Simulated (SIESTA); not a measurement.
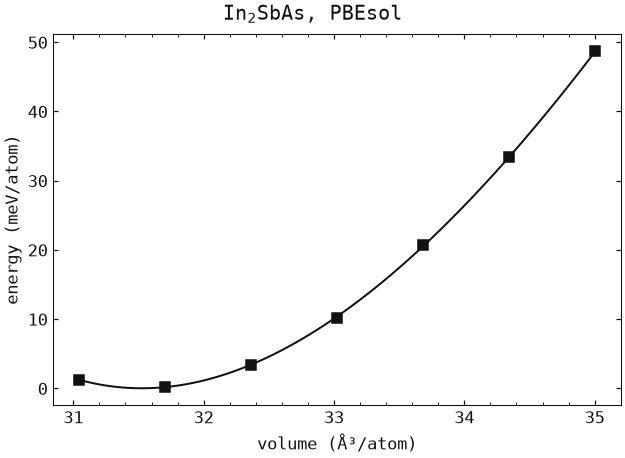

The figure shows the energy against volume for In₂SbAs, space group R3m (No. 160).

The given structure:
```yaml
crystal:
  lattice:
    - [2.26983, 1.31049, 7.40137]
    - [-2.26983, 1.31049, 7.40137]
    - [0.00000, -2.62098, 7.40137]
  atoms:
    - { symbol: Sb, position: [0.62469, 0.62469, 0.62469] }
    - { symbol: In, position: [0.49513, 0.49513, 0.49513] }
    - { symbol: In, position: [0.00491, 0.00491, 0.00491] }
    - { symbol: As, position: [0.12526, 0.12526, 0.12526] }
```

Computed with SIESTA 5.4.2: DFT in numerical atomic orbitals with pseudopotentials, no spin polarisation; energies at scaled volumes of the given cell, shape and fractions fixed, counted from the fit's minimum, third-order Birch-Murnaghan fit. Level: PBEsol.

k mesh 7×7×7; occupations Fermi–Dirac; smearing width 0.05 eV; potentials PseudoDojo 0.4 standard, converted to PSML, two zetas on semicore shells; program settings basis DZP, mesh cutoff 500 Ry.

From this curve and the settings, what does the calculation give for the pressure at the same points?

The pressure falls from 0.76 GPa at volume 31.04 Å³/atom to −3.97 GPa at 35.01 Å³/atom, and changes sign near 31.53 Å³/atom.

```json
{"volume (Å³/atom)": "31.04", "pressure (GPa)": "0.76"}
{"volume (Å³/atom)": "31.70", "pressure (GPa)": "-0.28"}
{"volume (Å³/atom)": "32.36", "pressure (GPa)": "-1.22"}
{"volume (Å³/atom)": "33.02", "pressure (GPa)": "-2.02"}
{"volume (Å³/atom)": "33.68", "pressure (GPa)": "-2.75"}
{"volume (Å³/atom)": "34.34", "pressure (GPa)": "-3.40"}
{"volume (Å³/atom)": "35.01", "pressure (GPa)": "-3.97"}
```

Limits of the calculation: mulliken charges of long orbitals; shape and atomic fractions are frozen while scaling, which makes layered, chain and framework solids too stiff.

The PBEsol equation of state behind this (4 atoms in its input) took 33 min of wall time on one thread of Arm Neoverse V1. The host was shared with other jobs, which can slow a run.
